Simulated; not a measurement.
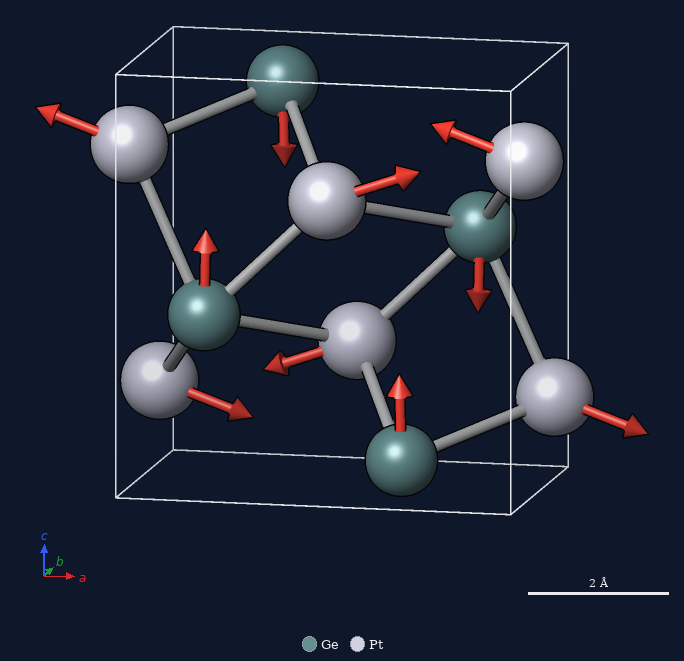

One vibrational mode of a crystal of GePt at the zone centre. The red arrows are the displacements of the atoms (eigenvector over the root of the mass), of arbitrary overall length and sign. Style: ball-and-stick. Shown: the cell of the calculation, slightly off an axis.

Computed with an electronic-structure code, DFT PBE, scalar-relativistic, plane waves, PAW.

The input:
```yaml
crystal:
  lattice:
    - [5.8171567007, 0.0, 0.0]
    - [0.0, 3.7539145456, 0.0]
    - [0.0, 0.0, 6.191164387]
  atoms:
    - { symbol: Ge, position: [0.813209592, 0.75, 0.5879114711] }
    - { symbol: Ge, position: [0.186790408, 0.25, 0.4120885289] }
    - { symbol: Ge, position: [0.686790408, 0.25, 0.0879114711] }
    - { symbol: Ge, position: [0.313209592, 0.75, 0.9120885289] }
    - { symbol: Pt, position: [0.0018779046, 0.75, 0.1930773336] }
    - { symbol: Pt, position: [0.9981220954, 0.25, 0.8069226664] }
    - { symbol: Pt, position: [0.4981220954, 0.25, 0.6930773336] }
    - { symbol: Pt, position: [0.5018779046, 0.75, 0.3069226664] }
basis:
  ecutwfc: 420
kpoints:
  mp_grid: { grid: [6, 10, 6] }
hamiltonian:
  xc: pbe
scf:
  occupations: { method: fermi_dirac, width: 0.15 }
output:
  eigenvalues: true
phonons:
  method: dfpt
  eigenvectors: true
  qmesh: [1, 2, 1]
  temperatures: { t_max: 1000, t_step: 100 }
  qpath:
    path:
      - [[0.0, 0.0, 0.0], [0.5, 0.0, 0.0], [0.5, 0.5, 0.0], [0.0, 0.5, 0.0], [0.0, 0.0, 0.0], [0.0, 0.0, 0.5], [0.5, 0.0, 0.5], [0.5, 0.5, 0.5], [0.0, 0.5, 0.5], [0.0, 0.0, 0.5]]
      - [[0.5, 0.0, 0.0], [0.5, 0.0, 0.5]]
      - [[0.0, 0.5, 0.0], [0.0, 0.5, 0.5]]
      - [[0.5, 0.5, 0.0], [0.5, 0.5, 0.5]]
    npoints: 8
```

Command:
```bash
dft run input.yaml --threads 1 --pin off --max-ram 2560MiB --backend cpu --events-out ev --progress --plain --runs-dir out
```

The frequencies depend somewhat on the k-mesh and the smearing.

> Describe the mode and give its frequency.

This is the B₂g mode at 113 cm⁻¹, optical level 8 of 21, counted from below, Raman-active by symmetry. Atoms of one kind move against one another, with no net shift of any sublattice; the kinetic energy is shared as Pt 79 %, Ge 21 %.

Timing: the PBE phonon run behind this took 43 min (wall time) on one thread of Intel Xeon 6975P-C (Granite Rapids), with a peak memory of 2.2 GiB. The host was shared, and the program was a development build.
